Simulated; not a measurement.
## Electronic structure of SiC$_{2}$N$_{4}$ in real space

```xyz
14
Lattice="6.6683 0.0000 0.0000 0.0000 6.6683 0.0000 0.0000 0.0000 6.6683" Properties=species:S:1:pos:R:3 pbc="T T T"
Si    0.0000    0.0000    0.0000
Si    3.3342    3.3342    3.3342
C     5.0013    5.0013    5.0013
C     5.0013    1.6671    1.6671
C     1.6671    1.6671    5.0013
C     1.6671    5.0013    1.6671
N     5.6980    5.6980    5.6980
N     4.3045    2.3638    2.3638
N     0.9704    0.9704    5.6980
N     2.3638    4.3045    2.3638
N     5.6980    0.9704    0.9704
N     4.3045    4.3045    4.3045
N     0.9704    5.6980    0.9704
N     2.3638    2.3638    4.3045
```

Space group Pn-3m.

Method: DFT PBEsol, scalar-relativistic, plane waves, PAW.

Core electrons are frozen (PAW), and the valence fields are smoothed inside the atomic spheres.

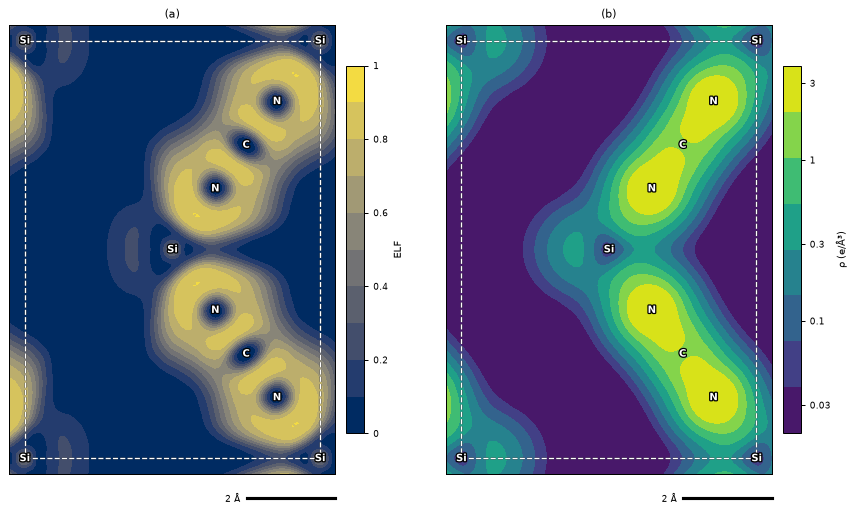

Figure 1. (a) ELF; (b) valence electron density on the (011̄) plane of the conventional cell.

What do the fields say about this system?

The plane passes through Si, C and N nuclei.
C–N (1.21 Å): the density is about 3.1 e/Å³ at the midpoint; the ELF peaks at about 0.85 between the atoms (inside overlapping PAW spheres, so only a guide) (a multiple bond).
Si–N (1.68 Å): the density is about 1.1 e/Å³ at the midpoint; the ELF peaks at about 0.90 between the atoms; a polar covalent bond.
The density dies away to nearly zero in the voids.

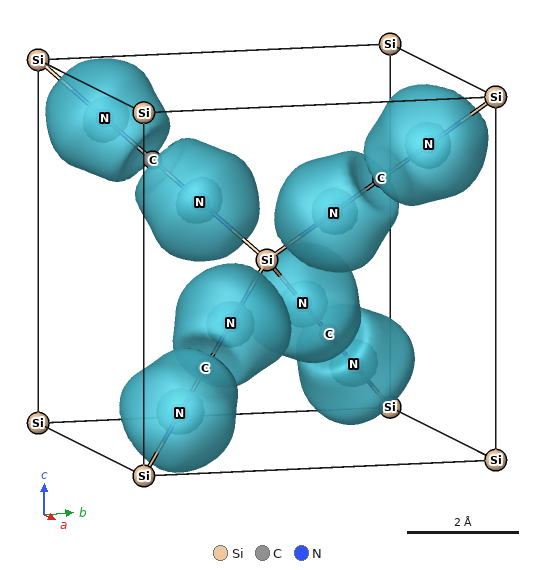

Figure 2. Isosurface of the ELF at 0.65 (cyan), seen slightly off an axis. Only the valence region is drawn (cores and ρ < 0.01 e/Å³ removed). Sticks mark near contacts.

Describe the localisation domains.

The ELF exceeds this value in eight regions wrapped around N (the valence shell of each), counted in one cell of 14 atoms. Regions shared between cells count once.

Metal or insulator at this level of theory?

It is gapped, with a Kohn–Sham gap of 4.2 eV on the k-point mesh (the band edges may lie off the mesh, which would make the gap smaller).

A run of the PBEsol cell relaxation behind this (14 atoms in its input) took 11 s (wall time) on 4 threads of Arm Neoverse V1, with a peak memory of 0.72 GiB. The command was `dft run input.yaml --threads 4 --pin off --max-ram 9216MiB --backend cpu --events-out ev --progress --plain --runs-dir out`. The host was shared, and the program was a development build.
